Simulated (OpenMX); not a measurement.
**TiH$_{2}$: 7 runs along one coordinate**

System: TiH$_{2}$ (3 atoms in the cell).
Method: Kohn-Sham DFT of a periodic cell, PBE, OpenMX 2013 PBE set, no spin polarisation (OpenMX 3.8.5).

The 7 runs differ only in the geometry, by an even scaling of the cell at fixed fractional positions. The structure derives from an entry of the Crystallography Open Database.

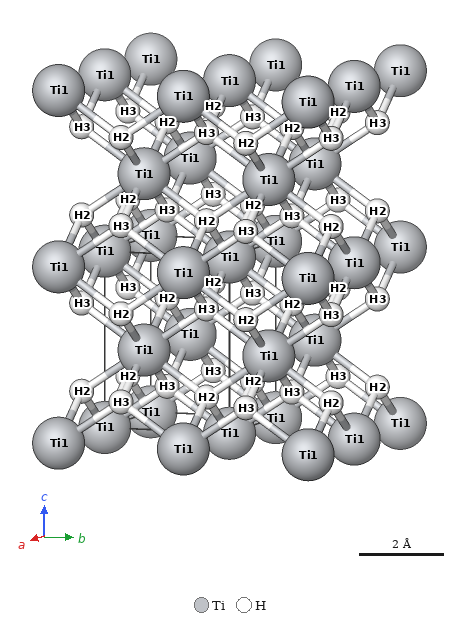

Figure 1. The structure of run 4 (ball-and-stick view of the cell 2 times as large as that of the calculation, set on its symmetry axes, repeated 2 × 2 × 2, seen slightly off an axis; atoms are numbered from 1 in the order of the input).

## Input of run 4
```
System.CurrrentDirectory             ./
System.Name                          TiH2
DATA.PATH                            ./DFT_DATA13
level.of.stdout                      1
level.of.fileout                     0
Species.Number                       2
<Definition.of.Atomic.Species
  Ti  Ti7.0-s3p2d1           Ti_PBE13
  H   H6.0-s2p1              H_PBE13
Definition.of.Atomic.Species>

Atoms.Number                         3
Atoms.SpeciesAndCoordinates.Unit     FRAC
<Atoms.SpeciesAndCoordinates
    1  Ti    0.0000000000    0.0000000000    0.0000000000   6.000  6.000
    2  H     0.2500000000    0.7500000000    0.5000000000   0.500  0.500
    3  H     0.7500000000    0.2500000000    0.5000000000   0.500  0.500
Atoms.SpeciesAndCoordinates>

Atoms.UnitVectors.Unit               Ang
<Atoms.UnitVectors
    -1.5965000000    1.5965000000    2.1335000000
     1.5965000000   -1.5965000000    2.1335000000
     1.5965000000    1.5965000000   -2.1335000000
Atoms.UnitVectors>

scf.XcType                           GGA-PBE
scf.SpinPolarization                 off
scf.ElectronicTemperature            580.226
scf.energycutoff                     350.0
scf.maxIter                          100
scf.EigenvalueSolver                 band
scf.Kgrid                            13 13 13
scf.Mixing.Type                      rmm-diisk
scf.Init.Mixing.Weight               0.05
scf.Min.Mixing.Weight                0.001
scf.Max.Mixing.Weight                0.3
scf.Mixing.History                   25
scf.Mixing.StartPulay                8
scf.criterion                        1.0e-8
scf.stress.tensor                    on
MD.Type                              nomd
```

Command:
```bash
openmx TiH2.dat -nt 1 > TiH2.std
```

Lattice vectors (Å) and fractional positions of run 4:
```
  -1.596500    1.596500    2.133500
   1.596500   -1.596500    2.133500
   1.596500    1.596500   -2.133500
Ti  0.000000  0.000000  0.000000
H   0.250000  0.750000  0.500000
H   0.750000  0.250000  0.500000
```

Run 5 has the same physical settings and fractional positions; its lattice vectors (Å) are:
```
  -1.607073    1.607073    2.147630
   1.607073   -1.607073    2.147630
   1.607073    1.607073   -2.147630
```

## Results, with one run withheld

| run | volume per atom (Å³) | free energy per atom, from the lowest run given (meV) |
| --- | --- | --- |
| 1 | 6.815 | 5.69 |
| 2 | 6.961 | 1.29 |
| 3 | 7.106 | 0.00 |
| 4 | 7.251 | 1.52 |
| 5 | 7.396 | ? |
| 6 | 7.541 | 11.84 |
| 7 | 7.686 | 20.22 |

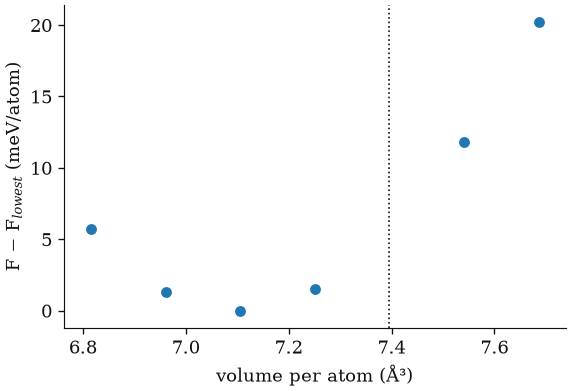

Figure 2. Free energy per atom of the runs given; the dotted line marks run 5.

What should run 5 give?

A cubic polynomial in V^(−2/3) (the Birch–Murnaghan form), fitted to the 6 runs given, misses them by at most 0.01 meV per atom. With x = V^(−2/3) − 0.26780 Å⁻², it reads F = 0.9053 − 609.85 x + 1.0308e+05 x² − 19169 x³ (meV per atom). At run 5 it gives 5.54 meV per atom, and the run itself gives 5.55. The fit has its minimum at 7.098 Å³ per atom, where V d²F/dV² gives 151 GPa. Cell shape and fractional positions are held, so this is the stiffness under even scaling; the relaxed bulk modulus wasn't computed.

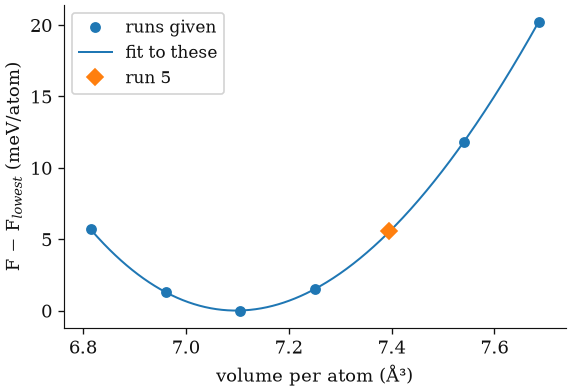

Figure 3. The fit and the withheld run.

## Some lines of the output (run 5)
```
[...]
  Cell_Volume =    149.722532123938 (Bohr^3)
        Total energy (Hartree) at MD = 1
   kloop=0
   kloop=1
   kloop=1098
```

Notes: With a small basis of atomic orbitals these values can differ much from converged plane-wave results.

Run times: 7 timed runs behind this (PBE single point; inputs of 3 atoms) needed 62 to 75 s of wall time each (median 66 s), on one thread of Arm Neoverse V2. The hosts were shared, so the times are rough.
